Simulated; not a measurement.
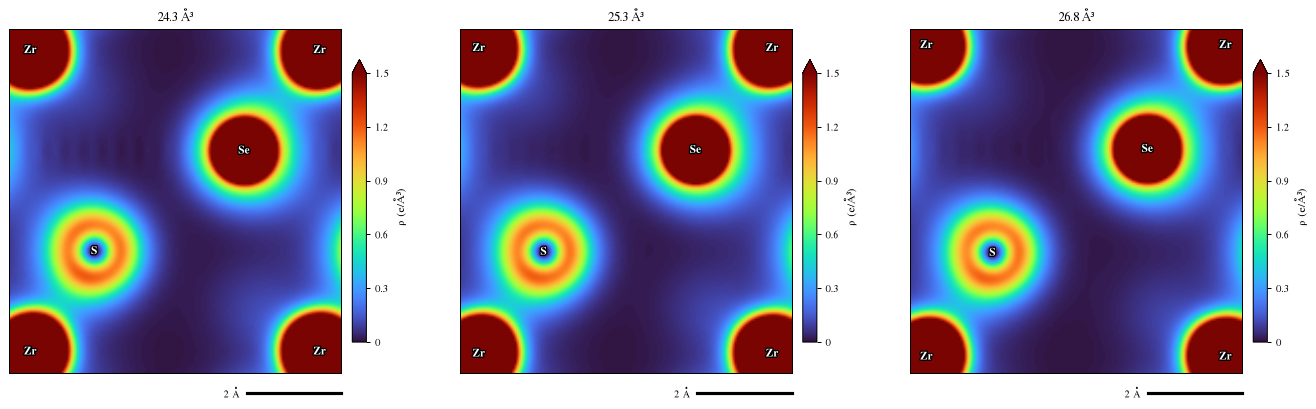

ZrSeS. The valence charge density (pseudo) of cells scaled evenly to different volumes (given per atom above each panel), on the (110) plane of each (indices in the axes of the cell below), at one length scale and on one colour scale.

A structure from a database of computed crystals, not necessarily the ambient phase.

Theory: Kohn-Sham DFT of a periodic cell, PBEsol, built-in PAW.

In a PAW calculation such maps are meaningful between the atoms, not at the nuclei.

The largest cell:

```cif
data_structure
_symmetry_space_group_name_H-M 'P 1'
_symmetry_Int_Tables_number 1
_cell_length_a 3.8236
_cell_length_b 3.8236
_cell_length_c 6.3571
_cell_angle_alpha 90.000
_cell_angle_beta 90.000
_cell_angle_gamma 120.000
_cell_volume 80.49
loop_
_atom_site_label
_atom_site_type_symbol
_atom_site_fract_x
_atom_site_fract_y
_atom_site_fract_z
_atom_site_occupancy
Zr1 Zr 0.00000 0.00000 0.01251 1
Se1 Se 0.66667 0.33333 0.75338 1
S1 S 0.33333 0.66667 0.23411 1
```

| volume (Å³/atom) | Zr–S contact in the plane (Å) | ρ at its midpoint (e/Å³) | pressure (GPa) | gap on the mesh (eV) | 
| --- | --- | --- | --- | --- |
| 24.30 | 2.534 | 0.457 | 0.9 | 0.59 | 
| 24.80 | 2.551 | ? | ? | ? | 
| 25.31 | 2.568 | 0.434 | −2.4 | 0.65 | 
| 26.83 | 2.619 | 0.401 | −6.4 | 0.71 | 

Question: Estimate the missing row, and compare with the calculation.

Answer: Over the known rows ln ρ falls by 1.54 per Å of Zr–S distance (a least-squares line), which gives 0.445 e/Å³ at 2.551 Å; the calculation gives 0.445 e/Å³. For the pressure, a straight line in volume between the neighbouring rows gives −0.7 GPa; the calculation gives −0.8. For the gap on the mesh, a straight line in volume between the neighbouring rows gives 0.62 eV; the calculation gives 0.62.

Wall time of the runs with 3 atoms in the input: PBEsol single point (3 runs), 5.6 to 6.4 s each; PBEsol band structure, 18 s. They ran on one thread of Intel Xeon at 2.3 GHz. Launch command: `dft run input.yaml --threads 1 --pin off --max-ram 3584MiB --backend cpu --events-out ev --progress --plain --runs-dir out`. Each time covers all that its run computed. The hosts were shared with other jobs. The program was a development build.
